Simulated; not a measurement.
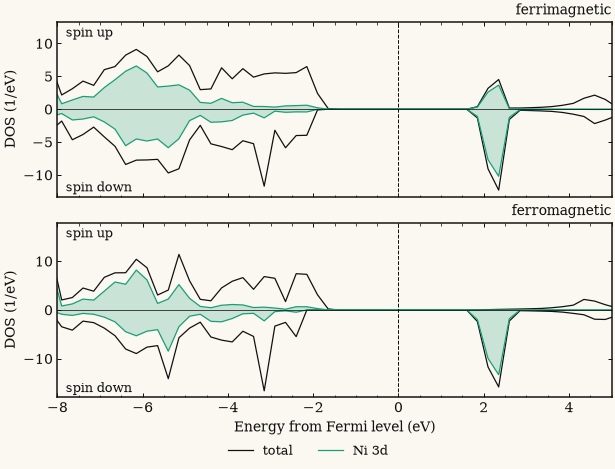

Spin-resolved densities of states of SiNi$_{2}$O$_{4}$, space group Fd-3m, 14 atoms in the cell, a database entry, rescaled, in two magnetic states on the same cell (spin down negative; each from its own Fermi level). DFT with PBE, PAW plane waves, U = 6.59 eV, J = 0.96 eV on Ni d, spin-polarised, 5×5×5 k mesh, Fermi-Dirac smearing of 0.1 eV.

> How does the magnetic order change the electronic structure?

Ferrimagnetic: net moment 4.0 μB, local moments 7.9 μB in all, gap 3.24 eV; ferromagnetic: net moment 8.0 μB, local moments 8.1 μB in all, gap 3.22 eV.

> Which of these states is lowest in energy?

The two lowest lie within 1 meV an atom, the ferromagnetic one lower, which is too close to call at this level.

Run times: of two timed runs behind this (inputs of 14 atoms), the shorter took 64 s of wall time and the longer 68 s, on 2 threads (processor not recorded). The program was a development build.
